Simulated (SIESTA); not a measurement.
# CdF2: 7 runs along one coordinate

System: CdF2 (Fm-3m, 3 atoms in the cell).
Method: Kohn-Sham DFT of a periodic cell, PBE, PseudoDojo 0.4 standard, converted to PSML, no spin polarisation (SIESTA 5.4.2).

The 7 runs differ only in the geometry, by an even scaling of the cell at fixed fractional positions. The structure derives from an entry of the Crystallography Open Database.

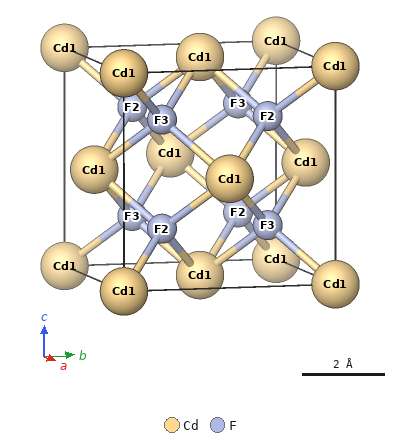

Figure 1. The structure of run 4 (ball-and-stick view of the cell 4 times as large as that of the calculation, set on its symmetry axes, seen slightly off an axis; atoms are numbered from 1 in the order of the input). An atom can appear more than once, as a periodic image.

**Input of run 4**
```
SystemName                      CdF2
SystemLabel                     CdF2
NumberOfSpecies                 2
NumberOfAtoms                   3
%block ChemicalSpeciesLabel
  1  48 Cd
  2   9 F
%endblock ChemicalSpeciesLabel

LatticeConstant                 1.0 Ang
%block LatticeVectors
     0.0000000000     2.6940000000     2.6940000000
     2.6940000000     0.0000000000     2.6940000000
     2.6940000000     2.6940000000     0.0000000000
%endblock LatticeVectors
AtomicCoordinatesFormat         Fractional
%block AtomicCoordinatesAndAtomicSpecies
     0.0000000000     0.0000000000     0.0000000000  1  Cd
     0.7500000000     0.7500000000     0.7500000000  2  F
     0.2500000000     0.2500000000     0.2500000000  2  F
%endblock AtomicCoordinatesAndAtomicSpecies

%block kgrid.MonkhorstPack
    9   0   0  0.0
    0   9   0  0.0
    0   0   9  0.0
%endblock kgrid.MonkhorstPack
XC.Functional                   GGA
XC.Authors                      PBE
PAO.BasisSize                   DZP
PAO.EnergyShift                 0.003 Ry
Mesh.Cutoff                     800 Ry
OccupationFunction              FD
ElectronicTemperature           0.05 eV
MaxSCFIterations                120
SCF.MustConverge                false
SCF.Mixer.Method                Pulay
SCF.Mixer.Weight                0.25
SCF.Mixer.History               8
SCF.DM.Tolerance                5.0e-05
SCF.H.Tolerance                 1.0e-03 eV
WriteForces                     true
Charge.Mulliken                 end
Charge.Hirshfeld                end
Charge.Voronoi                  end
SaveRho                         true
SaveElectrostaticPotential      true
%block PAO.Basis
  Cd 5
  n=4 0 2
    2.625 0.000
  n=5 0 2
    7.565 0.000
  n=4 1 2
    2.973 0.000
  n=5 1 1
    7.565
  n=4 2 2
    4.575 0.000
%endblock PAO.Basis
```

Command:
```bash
siesta CdF2.fdf > CdF2.out 2>&1
```

Run 5 has the same physical settings and fractional positions; its lattice vectors (Å) are:
```
   0.000000    2.711842    2.711842
   2.711842    0.000000    2.711842
   2.711842    2.711842    0.000000
```

**Results, with one run withheld**

| run | volume per atom (Å³) | free energy per atom, from the lowest run given (meV) | pressure (GPa) | gap on the mesh (eV) |
| --- | --- | --- | --- | --- |
| 1 | 12.253 | 61.01 | 14.85 | 3.36 |
| 2 | 12.513 | 39.39 | 11.72 | 3.29 |
| 3 | 12.774 | 23.15 | 8.26 | 3.22 |
| 4 | 13.035 | 11.93 | 5.72 | 3.15 |
| 5 | 13.295 | ? | ? | ? |
| 6 | 13.556 | 0.45 | 1.28 | 3.01 |
| 7 | 13.817 | 0.00 | −0.63 | 2.94 |

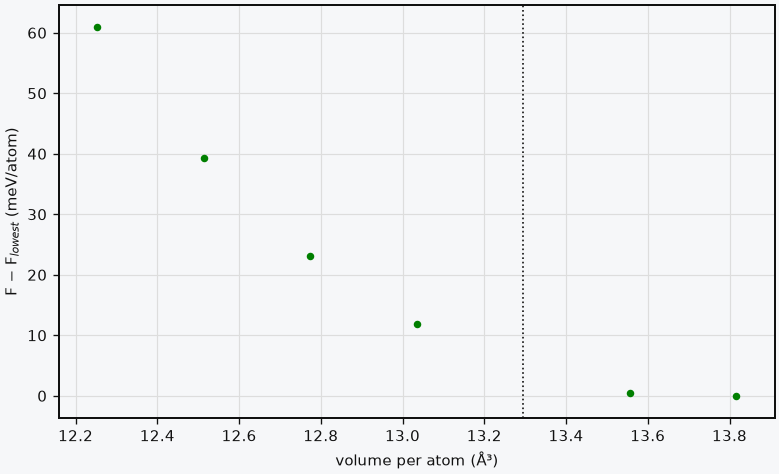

Figure 2. Free energy per atom of the runs given; the dotted line marks run 5.

Estimate the energy of run 5 from the others.

A cubic polynomial in V^(−2/3) (the Birch–Murnaghan form), fitted to the 6 runs given, misses them by at most 0.19 meV per atom. With x = V^(−2/3) − 0.18113 Å⁻², it reads F = 14.109 + 4257.5 x + 3.3067e+05 x² + 1.9668e+06 x³ (meV per atom). At run 5 it gives 4.39 meV per atom, and the run itself gives 4.35. The slope of the fit gives a pressure −dF/dV of 3.38 GPa there, and the run prints 3.56 GPa. The two needn't agree exactly: the fit is approximate, and the printed stress carries an error of its own. The fit has its minimum at 13.745 Å³ per atom, where V d²F/dV² gives 91.3 GPa: the bulk modulus at this level, since symmetry fixes the shape and the positions. The gap on the mesh goes, without turning, from 3.36 eV in run 1 to 2.94 eV in run 7; run 5 has 3.08 eV. These are gaps of this functional on this mesh, which can miss the band edges; they aren't the measured gap.

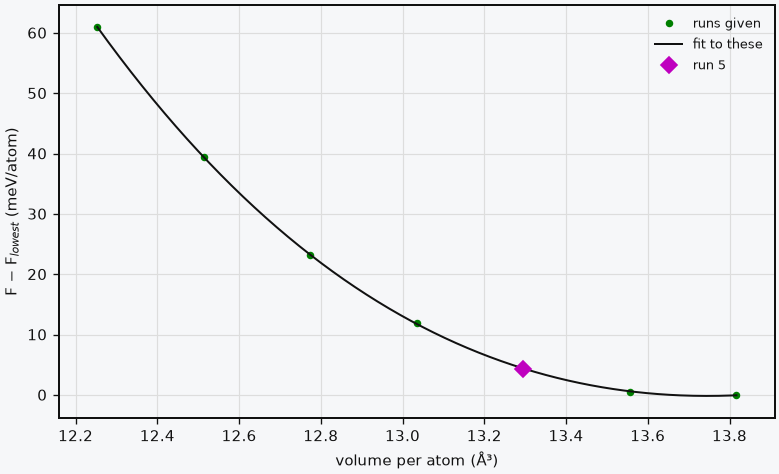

Figure 3. The fit and the withheld run.

**Some lines of the output (run 5)**
```
[...]
outcell: Cell volume (Ang**3)        :     39.8862
stepf: Fermi-Dirac step function
siesta: Etot    =     -6111.290005
siesta: FreeEng =     -6111.290005
        iscf     Eharris(eV)        E_KS(eV)     FreeEng(eV)     dDmax    Ef(eV) dHmax(eV)
siesta: E_KS(eV) =            -6114.0657
siesta: E_KS - E_eggbox =     -6114.0657
siesta: Etot    =     -6114.065726
siesta: FreeEng =     -6114.065726
siesta:         Fermi =      -6.215388
siesta: Cell volume =         39.886226 Ang**3
    Orbital volume contribution        =           1.327350 eV
```

Notes: Points of doubt noted for this run: mulliken charges mean little with such far-reaching orbitals. With a small basis of atomic orbitals these values can differ much from converged plane-wave results.

Run times: 7 timed runs behind this (PBE single point; inputs of 3 atoms) took 21 to 25 s of wall time each (median 23 s), on one thread of Arm Neoverse V2. The hosts were shared with other jobs, which can slow a run.
